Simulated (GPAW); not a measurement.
# Pt (Fm-3m) in GPAW: notebook

The runs below take Pt through equation of state, G0W0 quasiparticle levels, optical spectrum, with PBE, LDA.

Everything below comes from runs of GPAW 26.7.0. Logs are shortened: lines on timing, memory, paths and dates and some standing lists are left out, and cuts for length are marked. The log counts tension as positive stress, the text compression.

## 1. The structure

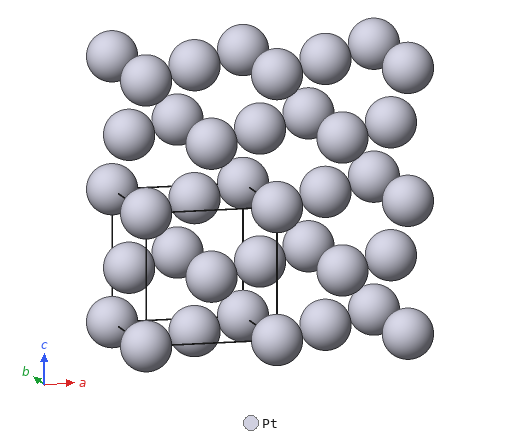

The structure, seen slightly off an axis (platinum light grey).

## 2. Equation of state, PBE

run.py reads:

```python
from ase import Atoms
from ase.eos import EquationOfState
from ase.io import Trajectory
from ase.units import GPa
from gpaw import GPAW, PW, setup_paths

setup_paths.insert(0, '.')

atoms = Atoms(['Pt'],
              cell=[[0.0, 1.9609, 1.9609],
                    [1.9609, 0.0, 1.9609],
                    [1.9609, 1.9609, 0.0]],
              scaled_positions=[[0.0, 0.0, 0.0]],
              pbc=True)

traj = Trajectory('eos.traj', 'w')
volumes, energies = [], []
for x in [0.94, 0.96, 0.98, 1.0, 1.02, 1.04, 1.06]:
    a = atoms.copy()
    a.set_cell(atoms.cell * x**(1 / 3), scale_atoms=True)
    calc = GPAW(mode=PW(600),
                xc='PBE',
                kpts={'size': (12, 12, 12), 'gamma': True},
                occupations={'name': 'fermi-dirac', 'width': 0.05},
                setups={'Pt': 'jth'},
                nbands=-9,
                convergence={'density': 1e-05, 'energy': 1e-05},
                maxiter=150,
                txt=f'eos-{x:.2f}.txt')
    a.calc = calc
    energies.append(a.get_potential_energy(force_consistent=True))
    volumes.append(a.get_volume())
    p = -a.get_stress()[:3].mean() / GPa
    calc.write(f'eos-{x:.2f}.gpw')
    traj.write(a)
    print(f'{x:.2f} {volumes[-1]:10.4f} A^3 {energies[-1]:14.6f} eV {p:9.3f} GPa', flush=True)

v0, e0, B = EquationOfState(volumes, energies, eos='birchmurnaghan').fit()
print(f'V0 = {v0:.4f} A^3, E0 = {e0:.6f} eV, B0 = {B / GPa:.2f} GPa')
```

Potentials or basis: JTH PAW 2.0, PBE, pw.

Run with:

```sh
$ OMP_NUM_THREADS=1 python run.py
```

Log:

```text
__  _  _
 | _ |_)|_||  |
 |__||  | ||/\| - 26.7.0

Input parameters:
  mode=PW(ecut=600.0),
  convergence={'density': 1e-05, 'energy': 1e-05},
  kpts=MonkhorstPack(size=(12, 12, 12), gamma=True),
  maxiter=150,
  nbands=-9,
  occupations=Occupations(name='fermi-dirac', width=0.05),
  setups={'Pt': 'jth'},
  xc=XC(name='PBE')

Diagonalizing LCAO Hamiltonian
Converting LCAO to pw mode

       Pt

Atoms  # Å, Bohr magnetons
|   | symbol |        x |        y |        z |    initial magnetic moments |
|---|--------|----------|----------|----------|-----------------------------|
| 0 |     Pt | 0.000000 | 0.000000 | 0.000000 | ( 0.0000,  0.0000,  0.0000) |

Unit cell  # Å
| periodic |        x |        y |        z |  lengths |    angles |
|----------|----------|----------|----------|----------|-----------|
|      yes | 0.000000 | 1.920870 | 1.920870 | 2.716521 | 60.000000 |
|      yes | 1.920870 | 0.000000 | 1.920870 | 2.716521 | 60.000000 |
|      yes | 1.920870 | 1.920870 | 0.000000 | 2.716521 | 60.000000 |

Number of symmetries: 48
Symmetry operations  # r_c * U_cc + t_c -> r_c
|    | kind |            matrix            |
|----|------|------------------------------|
|  0 |  σ   |  1, 0, 0,  1, 0,-1,  1,-1, 0 |
|  1 |  C2  |  1, 0, 0,  1,-1, 0,  1, 0,-1 |
|  2 |  E   |  1, 0, 0,  0, 1, 0,  0, 0, 1 |
|  3 |  σ   |  1, 0, 0,  0, 0, 1,  0, 1, 0 |
|  4 |  C4  |  1, 0,-1,  1, 0, 0,  1,-1, 0 |
|  5 |  S6  |  1, 0,-1,  1,-1, 0,  1, 0, 0 |
|  6 |  σ   |  1, 0,-1,  0, 1,-1,  0, 0,-1 |
|  7 |  C3  |  1, 0,-1,  0, 0,-1,  0, 1,-1 |
|  8 |  S6  |  1,-1, 0,  1, 0, 0,  1, 0,-1 |
|  9 |  C4  |  1,-1, 0,  1, 0,-1,  1, 0, 0 |
| 10 |  C3  |  1,-1, 0,  0,-1, 1,  0,-1, 0 |
| 11 |  σ   |  1,-1, 0,  0,-1, 0,  0,-1, 1 |
| 12 |  σ   |  0, 1, 0,  1, 0, 0,  0, 0, 1 |
| 13 |  C4  |  0, 1, 0,  0, 1,-1, -1, 1, 0 |
| 14 |  C3  |  0, 1, 0,  0, 0, 1,  1, 0, 0 |
| 15 |  S6  |  0, 1, 0, -1, 1, 0,  0, 1,-1 |
| 16 |  C2  |  0, 1,-1,  1, 0,-1,  0, 0,-1 |
| 17 |  σ   |  0, 1,-1,  0, 1, 0, -1, 1, 0 |
| 18 |  S4  |  0, 1,-1,  0, 0,-1,  1, 0,-1 |
| 19 |  C4  |  0, 1,-1, -1, 1, 0,  0, 1, 0 |
| 20 |  C3  |  0, 0, 1,  1, 0, 0,  0, 1, 0 |
| 21 |  σ   |  0, 0, 1,  0, 1, 0,  1, 0, 0 |
| 22 |  S6  |  0, 0, 1,  0,-1, 1, -1, 0, 1 |
| 23 |  C4  |  0, 0, 1, -1, 0, 1,  0,-1, 1 |
| 24 |  S4  |  0, 0,-1,  1, 0,-1,  0, 1,-1 |
| 25 |  C3  |  0, 0,-1,  0, 1,-1,  1, 0,-1 |
| 26 |  C2  |  0, 0,-1,  0,-1, 0, -1, 0, 0 |
| 27 |  S6  |  0, 0,-1, -1, 0, 0,  0,-1, 0 |
| 28 |  S4  |  0,-1, 1,  1,-1, 0,  0,-1, 0 |
| 29 |  C4  |  0,-1, 1,  0, 0, 1, -1, 0, 1 |
| 30 |  C2  |  0,-1, 1,  0,-1, 0,  1,-1, 0 |
| 31 |  σ   |  0,-1, 1, -1, 0, 1,  0, 0, 1 |
| 32 |  C3  |  0,-1, 0,  1,-1, 0,  0,-1, 1 |
| 33 |  S6  |  0,-1, 0,  0, 0,-1, -1, 0, 0 |
| 34 |  S4  |  0,-1, 0,  0,-1, 1,  1,-1, 0 |
| 35 |  C2  |  0,-1, 0, -1, 0, 0,  0, 0,-1 |
| 36 |  C2  | -1, 1, 0,  0, 1, 0,  0, 1,-1 |
| 37 |  S6  | -1, 1, 0,  0, 1,-1,  0, 1, 0 |
| 38 |  S4  | -1, 1, 0, -1, 0, 1, -1, 0, 0 |
| 39 |  C3  | -1, 1, 0, -1, 0, 0, -1, 0, 1 |
| 40 |  S6  | -1, 0, 1,  0, 0, 1,  0,-1, 1 |
| 41 |  C2  | -1, 0, 1,  0,-1, 1,  0, 0, 1 |
| 42 |  C3  | -1, 0, 1, -1, 1, 0, -1, 0, 0 |
| 43 |  S4  | -1, 0, 1, -1, 0, 0, -1, 1, 0 |
| 44 |  C2  | -1, 0, 0,  0, 0,-1,  0,-1, 0 |
| 45 |  i   | -1, 0, 0,  0,-1, 0,  0, 0,-1 |
| 46 |  σ   | -1, 0, 0, -1, 1, 0, -1, 0, 1 |
| 47 |  C2  | -1, 0, 0, -1, 0, 1, -1, 1, 0 |

BZ-sampling:
  Number of BZ points: 1728
  Number of IBZ points: 72

  Monkhorst-Pack size: [12, 12, 12]
  Monkhorst-Pack shift: [0.041666666666666664, 0.041666666666666664, 0.041666666666666664]

K-points  # in reciprocal-cell coordinates
|     |                                coordinates |     weight |
|-----|--------------------------------------------|------------|
|   0 | ( -0.00000000,  -0.00000000,  -0.00000000) | 0.00057870 |
|   1 | (  0.08333333,   0.08333333,  -0.00000000) | 0.00347222 |
|   2 | (  0.08333333,   0.08333333,   0.08333333) | 0.00462963 |
|   3 | (  0.16666667,   0.08333333,   0.08333333) | 0.00694444 |
|   4 | (  0.16666667,   0.16666667,  -0.00000000) | 0.00347222 |
|   5 | (  0.16666667,   0.16666667,   0.08333333) | 0.01388889 |
|   6 | (  0.16666667,   0.16666667,   0.16666667) | 0.00462963 |
|   7 | (  0.25000000,   0.16666667,   0.08333333) | 0.01388889 |
|   8 | (  0.25000000,   0.16666667,   0.16666667) | 0.01388889 |
|   9 | (  0.25000000,   0.25000000,  -0.00000000) | 0.00347222 |
| ... |                                            |            |
|  71 | (  0.50000000,   0.50000000,   0.50000000) | 0.00231481 |

Plane wave coefficients: 495
Cutoff: 600.0 eV

Spin-components: 1 (collinear spins)
Bands:           14
Projectors:      6
Spin-degeneracy: 2
Datatype:        complex128

Parallelization:
  kpt:    1
  domain: 1
  band:   1

Density:
  Valence electrons: 10.0
  Components: 1
  Grid points: [16 16 16]
  Charge: 0.0  # |e|

Potential:
  Grid points: [16 16 16]

species:
  Pt:
    name:    Platinum
    Z:       78.0
    valence: 10
    core:    68
    charge:  0.0  # [|e|]
    compensation charges:
      type: sinc
      rc: 1.19  # [Å]
      lmax: 2
    cutoffs:
      filter: 1.33  # [Å]
      core: 2.95  # [Å]
    projectors
    | kind |    occ | energy [eV] | rcut [Å] |
    |------|--------|-------------|----------|
    |   6s |  1.000 |      -5.659 |    1.332 |
    |    s |        |      37.416 |    1.332 |
    |   6p |  0.000 |      -0.840 |    1.332 |
    |    p |        |      61.226 |    1.332 |
    |   5d |  9.000 |      -6.141 |    1.332 |
    |    d |        |      13.606 |    1.332 |

    Using partial waves for Pt as LCAO basis

Reference energy: -501057.281815  # eV

eigensolver:
  PPCG
  Converge bands: occupied
  niter=2

density mixing:
  MSR1-Mixer
  Pratt-step length: 0.05
  Maximum mixing coefficient: 0.75
  Old densities: 10
  SVD Regularization: 0.005
  Good broyden scale: 1.0
  Trust region scale: 1.0
  Backstep threshold: 4.0
  History deletion threshold: 6.0
  Fourier metric: weight=20.0, sigma=0.015

occupation numbers:
  Fermi-Dirac:
    width: 0.0500  # eV

poisson solver:
  ecut: 4800.0  # eV

xc functional:
  name: PBE with 2 nearest neighbor stencil

convergence criteria:
- Maximum integral of absolute [dens]ity change: 1e-05 electrons / valence electron
- Maximum [total energy] change in last 3 cyles: 1e-05 eV / valence electron
- Maximum integral of absolute [eigenst]ate change: 4e-08 eV^2 / valence electron
maximum number of iterations: 150

SCF iterations
|iter     | |      energy | eigst |  dens |
|---------|-|-------------|-------|-------|
|iter:   1| |   -5.838109 | +0.24 |       |
|iter:   2| |   -5.959415 | -0.76 | -1.07 |
|iter:   3| |   -6.129377 | -0.70 | -1.08 |
|iter:   4| |   -5.739863 | -1.10 | -1.11 |
|iter:   5| |   -5.734013 | -3.36 | -1.83 |
|iter:   6| |   -5.733948 | -3.63 | -2.93 |
|iter:   7| |   -5.733960c| -5.50 | -2.98 |
|iter:   8| |   -5.733957c| -6.35 | -3.78 |
|iter:   9| |   -5.733957c| -7.30 | -4.73 |
|iter:  10| |   -5.733957c| -7.78c| -5.30c|

Converged in 10 steps
Energy contributions relative to reference atoms: (reference = -501057.281815)

Energy contributions:
  Kinetic:           4.347262
  Coulomb:          -4.836572
  Zero:              0.065396
  External:          0.000000
  Xc:               -5.302605
  Entropy:          -0.014874
  Spinorbit:         0.000000
  ----------------------------
  Free energy:      -5.741394
  Extrapolated:     -5.733957

dipole moment: (-14.621300, -14.621300, -14.621300)  # |e|*Ang

Fermi level: 11.430
Eigenvalues  # (at kpt = [-0.000, -0.000, -0.000])
| band index |      eig [eV] | occ [0-2] |
|------------|---------------|-----------|
|          0 |         0.462 |     2.000 |
|          1 |         7.221 |     2.000 |
|          2 |         7.221 |     2.000 |
|          3 |         7.221 |     2.000 |
|          4 |         9.604 |     2.000 |
|          5 |         9.604 |     2.000 |
|          6 |        26.753 |     0.000 |
|          7 |        32.048 |     0.000 |
|          8 |        32.048 |     0.000 |
|          9 |        32.048 |     0.000 |
|         10 |        36.868 |     0.000 |
|         11 |        44.471 |     0.000 |
|         12 |        44.471 |     0.000 |
|         13 |        44.471 |     0.000 |

No gap
No difference between direct/indirect transitions

Stress tensor  # eV/Ang^3
|         x |         y |         z |
|-----------|-----------|-----------|
| -0.203056 | -0.000000 | -0.000000 |
| -0.000000 | -0.203056 | -0.000000 |
| -0.000000 | -0.000000 | -0.203056 |

# Writing to eos-0.94.gpw (mode='')
```

Wall time 40 s (1 thread of Intel Xeon 6975P-C (Granite Rapids), shared host); peak memory 0.19 GiB.

What came out:

```
Equilibrium volume                      : 15.65 Å³/atom
Bulk modulus                            : 252 GPa
Pressure derivative of the bulk modulus : 5.4
```

Energy against volume, from the lowest point:
| volume (Å³/atom) | energy (meV/atom) |
| --- | --- |
| 14.175 | 134.61 |
| 14.477 | 81.29 |
| 14.778 | 42.80 |
| 15.080 | 17.41 |
| 15.381 | 3.59 |
| 15.683 | 0.00 |
| 15.985 | 5.42 |

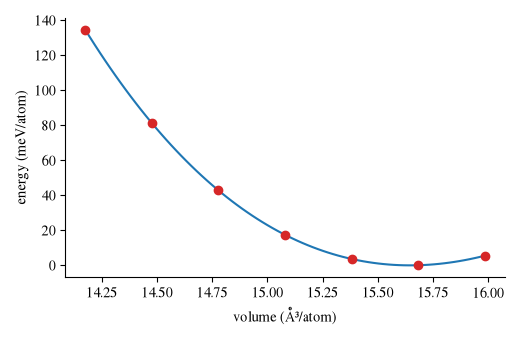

E(V) and its fit.

Caveat: the program truncates these outside data sets. PBE usually gives volumes a little too large and moduli too small.

(Continued in part 2 of 2.)
